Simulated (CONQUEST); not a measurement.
# BaTiO3: 7 runs along one coordinate

System: BaTiO3 (5 atoms in the cell).
Method: Kohn-Sham DFT of a periodic cell, PBE, PseudoDojo NC PBE, no spin polarisation (CONQUEST 1.3).

The 7 runs differ only in the geometry, by an even scaling of the cell at fixed fractional positions. The structure derives from an entry of the Crystallography Open Database.

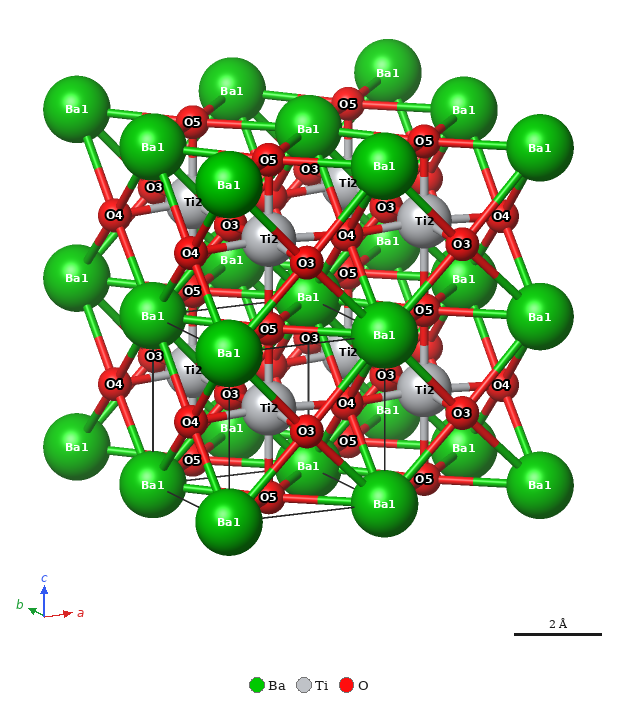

Figure 1. The structure of run 4 (ball-and-stick view of the cell of the calculation, repeated 2 × 2 × 2, seen at an oblique angle; atoms are numbered from 1 in the order of the input).

**Input of run 4**
```
IO.Title BaTiO3
IO.Coordinates coords.dat
IO.FractionalAtomicCoords T
IO.Iprint 2
IO.Iprint_init 1
General.NumberOfSpecies 3
General.PseudopotentialType hamann
AtomMove.TypeOfRun static
AtomMove.FullStress T
Grid.PointsAlongX 48
Grid.PointsAlongY 48
Grid.PointsAlongZ 48
DM.SolutionMethod diagon
Diag.MPMesh T
Diag.GammaCentred T
Diag.MPMeshX 7
Diag.MPMeshY 7
Diag.MPMeshZ 7
Diag.kT 0.00183747
minE.SCTolerance 1e-6
SC.MaxIters 100
IO.AtomChargeOutput T
%block ChemicalSpeciesLabel
1 137.330 Ba
2 47.880 Ti
3 16.000 O
%endblock
```

Command:
```bash
Conquest
```

Lattice vectors (Å) and fractional positions of run 4:
```
   3.999800    0.000000    0.000000
   0.000000    3.999800    0.000000
   0.000000    0.000000    4.018000
Ba  0.000000  0.000000  0.000000
Ti  0.500000  0.500000  0.510000
O   0.500000  0.000000  0.483000
O   0.000000  0.500000  0.483000
O   0.500000  0.500000  0.981000
```

Run 3 has the same physical settings and fractional positions; its lattice vectors (Å) are:
```
   3.972955    0.000000    0.000000
   0.000000    3.972955    0.000000
   0.000000    0.000000    3.991033
```

**Results, with one run withheld**

| run | volume per atom (Å³) | free energy per atom, from the lowest run given (meV) | pressure (GPa) | gap on the mesh (eV) |
| --- | --- | --- | --- | --- |
| 1 | 12.085 | 53.95 | 17.76 | 1.95 |
| 2 | 12.342 | 29.83 | 12.60 | 1.90 |
| 3 | 12.599 | ? | ? | ? |
| 4 | 12.856 | 3.24 | 3.97 | 1.79 |
| 5 | 13.113 | 0.00 | 0.39 | 1.74 |
| 6 | 13.371 | 1.72 | −2.70 | 1.70 |
| 7 | 13.628 | 8.51 | −5.95 | 1.65 |

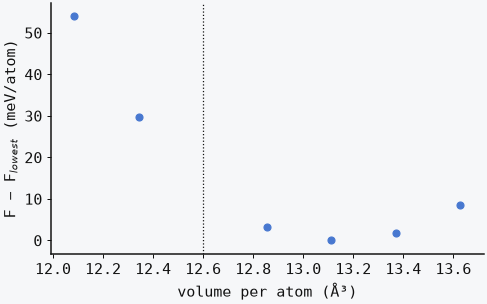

Figure 2. Free energy per atom of the runs given; the dotted line marks run 3.

Fit the runs given and predict run 3.

A cubic polynomial in V^(−2/3) (the Birch–Murnaghan form), fitted to the 6 runs given, misses them by at most 0.19 meV per atom. With x = V^(−2/3) − 0.18199 Å⁻², it reads F = 2.8384 + 2464.1 x + 4.9964e+05 x² + 1.0174e+06 x³ (meV per atom). At run 3 it gives 13.15 meV per atom, and the run itself gives 12.98. The slope of the fit gives a pressure −dF/dV of 8.12 GPa there, and the run prints 8.36 GPa. The two needn't agree exactly: the fit is approximate, and the printed stress carries an error of its own. The fit has its minimum at 13.149 Å³ per atom, where V d²F/dV² gives 172 GPa. Cell shape and fractional positions are held, so this is the stiffness under even scaling; the relaxed bulk modulus wasn't computed. The gap on the mesh goes, without turning, from 1.95 eV in run 1 to 1.65 eV in run 7; run 3 has 1.85 eV. These are gaps of this functional on this mesh, which can miss the band edges; they aren't the measured gap.

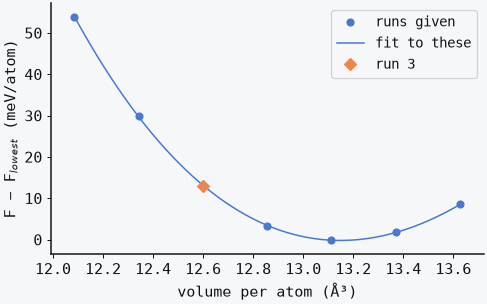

Figure 3. The fit and the withheld run.

**Some lines of the output (run 3)**
```
[...]
      Using Fermi-Dirac smearing
          DFT Total Energy                 :      -136.764639301044497 Ha
          Free Energy (E-TS)               :      -137.547970534759401 Ha
          DFT Total Energy                 :      -134.803204677316643 Ha
          DFT Total Energy                 :      -137.166261728093588 Ha
          DFT Total Energy                 :      -137.243499202321630 Ha
          DFT Total Energy                 :      -137.275158234368575 Ha
          DFT Total Energy                 :      -137.283267558295449 Ha
          DFT Total Energy                 :      -137.283591143996944 Ha
          DFT Total Energy                 :      -137.283621482353510 Ha
          DFT Total Energy                 :      -137.283656619692266 Ha
          DFT Total Energy                 :      -137.283656635530235 Ha
      |* DFT total energy        =      -137.283656635530235 Ha
    force: Average pressure:      8.35893078 GPa
```

Notes: Points of doubt noted for this run: small atomic basis. With a small basis of atomic orbitals these values can differ much from converged plane-wave results.

Cost: 7 timed runs behind this (PBE equation of state) took 2.9 to 3.9 min of wall time each (median 3.1 min), on one thread of Intel Xeon Platinum 8375C (Ice Lake). The hosts were shared, so the times are rough.
